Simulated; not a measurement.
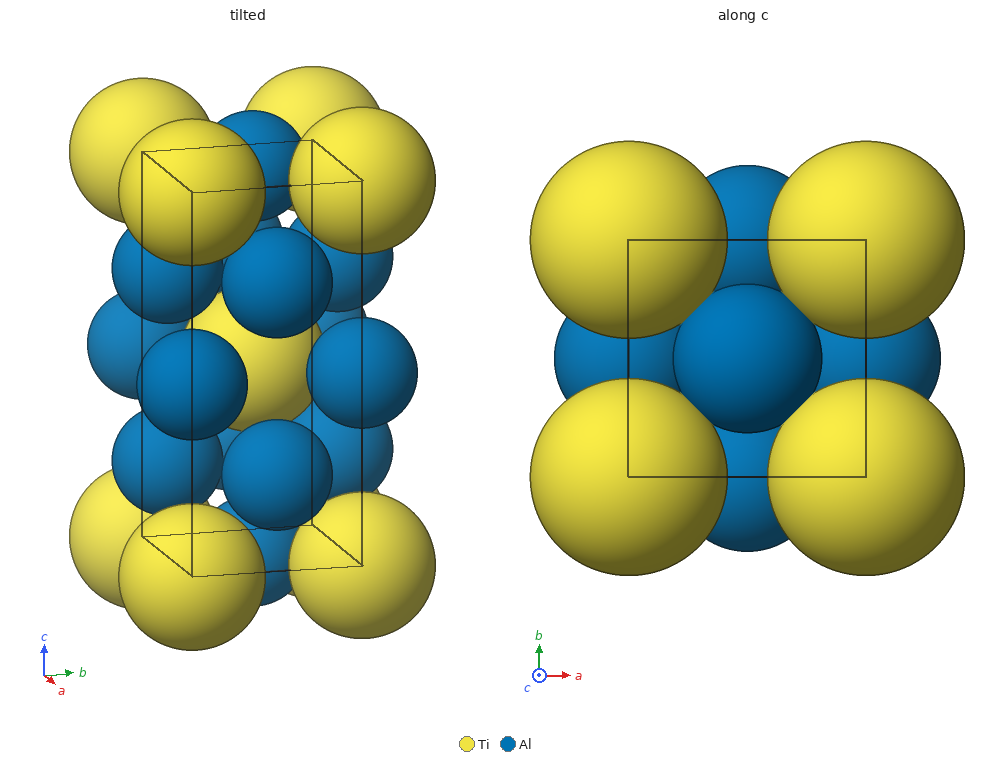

Space-filling representation of a periodic structure, projected slightly off an axis and along the c axis. The conventional unit cell is outlined; an atom on or near a face, edge or corner is repeated at each equivalent position. Cell: a = 3.82 Å, b = 3.82 Å, c = 8.56 Å, α = 90.00°, β = 90.00°, γ = 90.00°.

It goes back to a structure listed in the Materials Project. Earlier steps of the study may have refined or changed the cell and positions. It was the input of a calculation with the program.

**What can be read from this drawing?**

Its composition is TiAl$_{3}$. It is body-centred tetragonal, space group I4/mmm (No. 139). Cell content 2 Ti, 6 Al; Z = 2. Ti bonds to twelve Al in a distorted cuboctahedral arrangement at about 2.7 to 2.9 Å. About every Al there are eight Al and four Ti in a distorted cuboctahedral arrangement (about 2.7 to 2.9 Å to Al, 2.7 to 2.9 Å to Ti).

The calculation used DFT r2SCAN, scalar-relativistic, plane waves, PAW, with a basis cut at 500 eV, k-points about 0.15 Å⁻¹ apart, Gaussian smearing of 0.1 eV, no spin polarisation.

**What is the band gap, if any?**

No gap: in this calculation bands cross the Fermi level.

**List the Bader charges.**

Ti +0.91 e; Al -0.30 e.

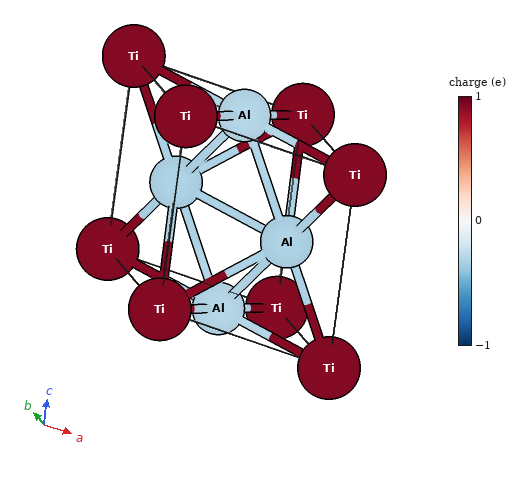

The atoms coloured by those charges. The run's cell of 4 atoms is drawn in a reduced setting, so axes and origin can differ from the first picture.

**Is this an equilibrium geometry for the method given?**

Yes. All forces vanish to within 0.01 eV/Å. The pressure is 0.0 GPa, close to zero.

A run of the r2SCAN single point behind this (4 atoms in its input) took 3.2 min of wall time on one thread of Arm Neoverse V1, with a peak memory of 1.4 GiB. Launch command: `dft run input.yaml --threads 1 --pin off --max-ram 2560MiB --backend cpu --events-out ev --progress --plain --runs-dir out`. The host was shared, and the program was a development build.
